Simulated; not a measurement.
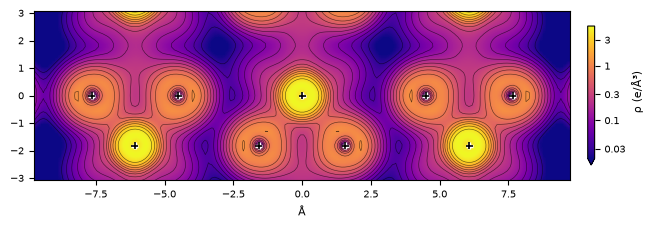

The valence pseudo-density on a plane through atoms (crosses mark nuclei in the plane).

These are results of DFT PBE+D3(BJ), scalar-relativistic, plane waves, PAW, not measurements.

Candidates:
A. Ba, a = 4.17 Å, b = 4.17 Å, c = 3.85 Å, α = 90.00°, β = 90.00°, γ = 119.99°. Space group P6/mmm.
B. HfO₂ (slab), a = 3.47 Å, b = 3.47 Å, c = 32.00 Å, α = 90.00°, β = 90.00°, γ = 120.00°. Changed on purpose from its base cell (biaxial strain +0.070, atoms relaxed).
C. WS₂, a = 3.15 Å, b = 3.15 Å, c = 18.81 Å, α = 90.00°, β = 90.00°, γ = 120.00°. Space group P-6m2; a cell that goes back to a database of computed crystals (as listed there, or changed since), not necessarily the ambient phase.

Question: Which system is this?

Answer: Candidate C: WS₂ on the (110) plane of the conventional cell, which holds W and S. W–S (2.41 Å): ρ is about 0.63 e/Å³ halfway.

Run times: 3 timed runs behind this took 19 to 37 s of wall time each, on 1 to 4 threads of Arm Neoverse V1 or Intel Xeon Platinum 8259CL (Skylake/Cascade Lake), where recorded. Some hosts were shared, and the program was a development build.
